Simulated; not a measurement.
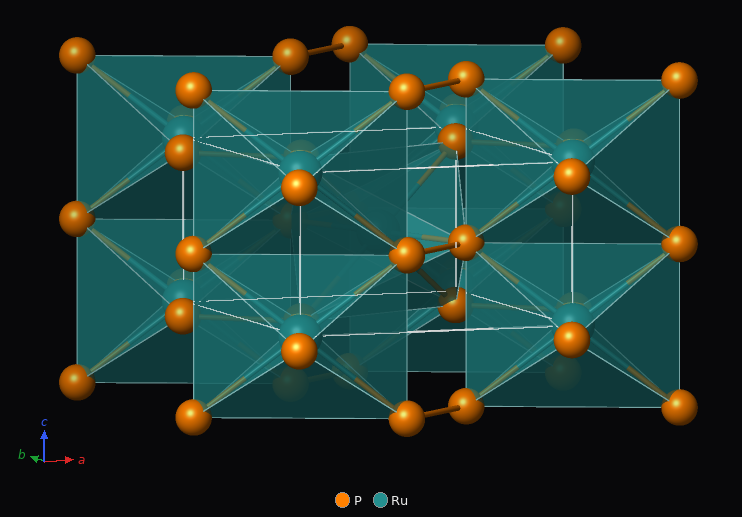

A polyhedral rendering, viewed slightly off an axis. The wireframe shows the conventional unit cell. Some atoms of the next cells are drawn as well.

P2Ru, space group Pnnm (No. 58), a = 5.117 Å, b = 5.902 Å, c = 2.896 Å, α = 90.00°, β = 90.00°, γ = 90.00°. The initial geometry was a structure listed in the Materials Project. Earlier steps of the study may have refined or changed the cell and positions. The program was used for an electronic-structure calculation on it.

This one geometry was computed with an electronic-structure code (DFT, plane waves, PAW) at six levels of theory: PBE, r2SCAN0, r2SCAN, LDA, HSE06 and PBE0. It was relaxed beforehand with r2SCAN.

> Which level gives the highest pressure at this volume, and what does that say about its equilibrium volume?

Highest: PBE (2.0 GPa), which points to the largest equilibrium volume. Lowest, with the smallest volume: LDA (-6.8 GPa). Levels within 0.5 GPa of each other can't be told apart.

> How does the band gap change with the level of theory?

LDA: a gap of 0.45 eV, indirect; PBE: a gap of 0.50 eV, indirect; r2SCAN: a gap of 0.62 eV, indirect; HSE06: a gap of 1.06 eV, indirect; PBE0: a gap of 1.73 eV, indirect; r2SCAN0: a gap of 1.83 eV, indirect.

> Collect the results in a table.

| level | cutoff (eV) | k-mesh of the run's cell | gap (eV) | pressure (GPa) |
| --- | --- | --- | --- | --- |
| PBE | 420 | 6×4×8 | 0.50 | 2.0 |
| r2SCAN0 | 500 | 4×4×6 | 1.83 | -5.4 |
| r2SCAN | 500 | 6×4×8 | 0.62 | 0.0 |
| LDA | 420 | 6×4×8 | 0.45 | -6.8 |
| HSE06 | 420 | 4×4×6 | 1.06 | -4.2 |
| PBE0 | 420 | 4×4×6 | 1.73 | -4.3 |

Gaps are taken on the k-mesh, the band path or extra points of each run.

Wall times with 6 atoms in the input: LDA single point, 3.6 s on 2 threads; PBE band structure, 6.3 s on 2 threads; r2SCAN single point, 10 s on 2 threads; PBE0 single point, 50 s on one NVIDIA H100 GPU, with 2 threads; r2SCAN0 single point, 63 s on one NVIDIA H100 GPU, with 2 threads; HSE06 single point, 73 s on one NVIDIA H100 GPU, with 2 threads. They ran on 2 threads of AMD EPYC 7R13 (Zen 3), plus one NVIDIA H100 GPU for 3 of the runs. This isn't a like-for-like benchmark. The hosts were shared, and the program was a development build.
